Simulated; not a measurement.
# Run report: NaInO₂, single-point calculation

NaInO₂ (R-3m, 4 atoms in the cell), computed with DFT PBE, scalar-relativistic, plane waves, PAW, no spin polarisation.

The structure derives from a Materials Project entry. It belongs to a series of runs on one base structure; here: as before, with the keys of group typo set back to the reference's. Figures and captions count atoms from 1; the log counts them from 0 in places.

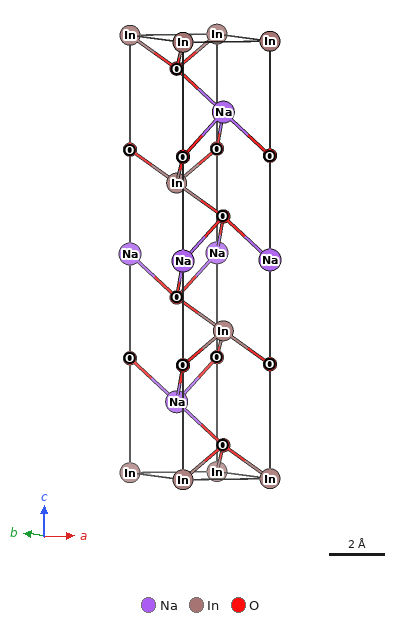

The structure as given in the input (ball-and-stick view of the cell 3 times as large as that of the calculation, set on its symmetry axes, seen at an oblique angle). Near neighbours in the crystal (not all of them lie inside the picture): Na has 6 O at 2.43 Å; In has 6 O at 2.21 Å; O has 3 In at 2.21 Å and 3 Na at 2.43 Å.

Input:
```yaml
crystal:
  lattice:
    - [1.6228770502, 0.9369685018, 5.4261265809]
    - [-1.6228770502, 0.9369685018, 5.4261265809]
    - [0.0, -1.8739370036, 5.4261265809]
  atoms:
    - { symbol: Na, position: [0.5, 0.5, 0.5] }
    - { symbol: In, position: [0.0, 0.0, 0.0] }
    - { symbol: O, position: [0.73844513, 0.73844513, 0.73844513] }
    - { symbol: O, position: [0.26155487, 0.26155487, 0.26155487] }
basis:
  ecutwfc: 460
kpoints:
  mp_grid: { grid: [6, 6, 6] }
hamiltonian:
  xc: pbe
scf:
  occupations: { method: gaussian, width: 0.1 }
  max_iter: 40
output:
  forces: true
  stress: true
  eigenvalues: true
```

Machine: 1 thread of an x86-64 CPU, shared host.

Command:
```bash
dft run input.yaml --threads 1 --pin off --max-ram 1331MiB --backend cpu --events-out ev --progress --plain --runs-dir out
```

The program's output:
```
basis.fft_grid_basis auto: the FFT boxes are laid along the combinations [[1, 0, -1], [0, 1, -1], [0, 0, 1]] of the cell's own vectors, 3.246, 3.246 and 5.741 Å long. The dense box has 24×24×45 points. Along the cell's own vectors, as sized, it would have 45×45×45, 3.52 times as many. Of the 12 symmetry operations that the crystal satisfies within crystal.symmetry.tolerance (time reversal apart; of a slab, those that keep its plane) the dense box along the cell's own vectors carries 12, and the one as laid loses 8 of those. basis.fft_grid_basis: typed keeps the cell's own vectors: state it where this run's energies or levels are differenced outside the engine with another run's, or held beside a run that keeps those vectors.
Engine: dft, x86_64-unknown-linux-gnu
Pseudopotentials: kind: paw
Pseudopotential: Na, paw, valence charge 9, recommended cutoff 420 eV (normal), Na.paw
Pseudopotential: In, paw, valence charge 13, recommended cutoff 420 eV (normal), In.paw
Pseudopotential: O, paw, valence charge 6, recommended cutoff 420 eV (normal), O.paw
Functional definition: PBE
  parameter kappa = 0.804
  parameter beta = 0.06672455060314922
  exchange = pbe_x(kappa = kappa, mu = beta*pi^2/3)
  correlation = pbe_c(beta = beta)
Crystal: 4 atoms, lattice volume = 49.505 Å³
Basis set: ecut = 460 eV, 1111 PW (Γ), FFT grids on a1−a3, a2−a3, a3, exchange–correlation on 48×48×90 points (8 copies of the dense FFT grid, shifted against one another)
Bands: 21, of which v1, the nominal top of the filled ones, is band 17 counted from 1 (16 counted from 0)
Symmetry: 12 space group operations
Space group: R-3m (ITA 166), of the structure as read, at distance tolerance 3.7e-5 Å
k-points: 32 of 216
Non-local potential: Na, projectors of the file, l = 0: 3, l = 1: 2, l = 2: 1
Non-local potential: In, projectors of the file, l = 0: 2, l = 1: 2, l = 2: 2, l = 3: 2
Non-local potential: O, projectors of the file, l = 0: 2, l = 1: 2, l = 2: 1
PAW form: soft (Blöchl's): semilocal exchange-correlation on the pseudo side does not see the compensation charge
PAW one-centre angular grid: Na, 110 points (default); XC on 64 Gauss nodes
PAW one-centre angular grid: In, 590 points (default); XC on 64 Gauss nodes
PAW one-centre angular grid: O, 110 points (default); XC on 64 Gauss nodes
Initial density: superposition of atomic densities (neutral atoms: chi_scale 0, normalization atom), corrected by the library's trained network
Initial wavefunctions: pseudopotential atomic-orbital guess
Functional: x = pbe(κ = 0.804, μ = 0.2195149727645171), c = pbe(β = 0.06672455060314922)
SCF iter   1: F=—  HF=-8220.660198 eV  |F-HF|=—  |Δ(HF+E_count)|=         —  Δρ=1.62e-3  dr2=6.29e-4  ethr=1.77e-3  ⟨swp⟩=5.9  Hψ=3274  notcnv=0
preconditioner: auto → none  [insulator: Δε(μ)=2.105 eV  Ē_g=18.641 eV  σ=0.100 eV  W_gap=1.00  n_scr=16 (ndim 8)  ℏωp=29.9 eV  f_vac=0.039  D(μ)=0.00/eV (n_scr^D=0)  ε∞_Penn≈3.6]
SCF iter   2: F=—  HF=-8220.659950 eV  |F-HF|=—  |Δ(HF+E_count)|=   2.48e-4  Δρ=9.49e-4  dr2=1.94e-4  ethr=1.85e-6  ⟨swp⟩=2.0  Hψ=1470  notcnv=0
SCF iter   3: F=—  HF=-8220.659962 eV  |F-HF|=—  |Δ(HF+E_count)|=   1.16e-5  Δρ=4.01e-4  dr2=2.69e-5  ethr=5.71e-7  ⟨swp⟩=2.0  Hψ=1064  notcnv=0
SCF iter   4: F=—  HF=-8220.659991 eV  |F-HF|=—  |Δ(HF+E_count)|=   2.94e-5  Δρ=1.35e-4  dr2=2.76e-6  ethr=7.90e-8  ⟨swp⟩=2.8  Hψ=1107  notcnv=0
SCF iter   5: F=—  HF=-8220.659996 eV  |F-HF|=—  |Δ(HF+E_count)|=   5.27e-6  Δρ=2.81e-5  dr2=1.28e-7  ethr=8.11e-9  ⟨swp⟩=2.7  Hψ=1157  notcnv=0
SCF iter   6: F=-8220.659997 eV  HF=-8220.659997 eV  |F-HF|=4.40e-9  |Δ(HF+E_count)|=   3.91e-7  Δρ=4.30e-6  dr2=7.83e-9  ethr=2.94e-10  ⟨swp⟩=5.0  Hψ=2653  notcnv=0
SCF 1 converged in 6 iterations: F = -8220.659997 eV  dr2 = 7.83e-9
  greatest PAW one-centre occupation: 0.999 electrons in one spin orbital (limit 2), on the Na atom at site 0 (counted from 0), in its partial waves of l = 0
SCF converged after 6 iterations
Free energy (F): -8220.659997 eV
Harris-Foulkes:  -8220.659997 eV  (|F-HF|=4.40e-9)
Internal energy: -8220.659997 eV  (E = F + TS)
E sigma→0 (E₀):  -8220.659997 eV
Fermi energy:    8.446593 eV
--- Per-component energies (eV) ---
  E_band       = -177.742133
  E_kinetic    = 718.123969
  E_local      = -2720.106363  (includes V_loc(G=0)·N_el)
  E_nonlocal   = 582.811064
  E_hartree    = 1001.301304
  E_xc         = -402.135225
  E_vxc        = -338.508284  (∫ρ·V_xc dr)
  E_paw        = -4739.684044  (= ΣΔE_a)
  E_vpaw       = -422.671502  (= ΣTr[D̂ρ^β])
  E_aug_tail   = 0.003567  (compensation charges beyond the density's cutoff)
  E_ewald      = -2660.974269
  E_smearing   = -0.000000  (= −TS)
  E_closure    = -0.000000  (closes the sum)
  Σ components = -8220.659997   (vs F -8220.659997, Δ=0.00e0)
--- Forces (eV/Å), atoms counted from 1 ---
  atom   1  Na     0.00000000     0.00000000     0.00000000
  atom   2  In    -0.00000000     0.00000000     0.00000000
  atom   3  O     -0.00000000     0.00000000     0.20530605
  atom   4  O      0.00000000    -0.00000000    -0.20530605
  max |Σ_I F_I| component: 7.89e-31 eV/Å
--- Stress (GPa, compression-positive) ---
        4.937010       0.000000       0.000000
        0.000000       4.937010       0.000000
        0.000000       0.000000       4.878545
  P = ⅓ Tr σ = 4.9175 GPa (49.175 kbar)
--- Band table (eV; the first three rows and the last of 32) ---
  k-point 0: bands = ["-41.6911", "-13.6754", "-13.5664", "-13.5664", "-9.6101", "-8.3904", "-4.8360", "-4.8360", "-4.7961", "-4.4954", "-4.4954", "3.6173", "6.7794", "6.7794", "6.9926", "7.3063", "7.3063", "9.5047", "13.3520", "16.8546", "20.3493"]
  k-point 1: bands = ["-41.6888", "-13.6615", "-13.6040", "-13.5732", "-9.3973", "-8.5503", "-4.7548", "-4.7424", "-4.6782", "-4.5054", "-4.3810", "3.6109", "5.7704", "6.4805", "6.4949", "7.0055", "7.2884", "10.9104", "14.4094", "16.7324", "18.5442"]
  k-point 2: bands = ["-41.6842", "-13.6776", "-13.6316", "-13.5869", "-9.0475", "-8.7095", "-4.7930", "-4.6635", "-4.5419", "-4.4043", "-3.8735", "3.2837", "4.6024", "5.6544", "5.9264", "6.9329", "7.2714", "12.8342", "15.4212", "16.3997", "17.6993"]
  k-point 31: bands = ["-41.6910", "-13.6868", "-13.5665", "-13.5665", "-9.4455", "-8.5782", "-4.8353", "-4.8353", "-4.7712", "-4.4949", "-4.4949", "4.0701", "5.8183", "6.7016", "6.7016", "7.3850", "7.3850", "11.0178", "12.7147", "16.9273", "20.3584"]
```

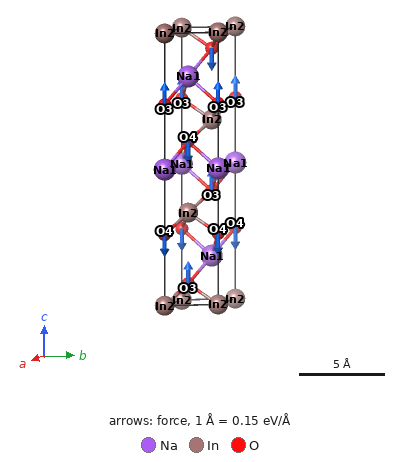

Forces on the atoms as blue arrows (ball-and-stick view of the cell 3 times as large as that of the calculation, set on its symmetry axes, seen slightly off an axis; atoms are numbered from 1 in the order of the input). The largest act on O3, O4 (0.21 eV/Å). The geometry is not a stationary point of this energy.

Results in brief:

| quantity | value |
| --- | --- |
| outcome | converged |
| space group (tolerance 0.01 Å) | R-3m (166) |
| electrons treated | 34 |
| free energy | −8220.6600 eV |
| Fermi energy | 8.447 eV |
| gap on the k-point mesh | 2.12 eV |
| pressure | 4.92 GPa |
| largest force (length of the vector) | 0.205 eV/Å |
| wall time | 4.9 s |
| peak memory | 0.36 GiB |
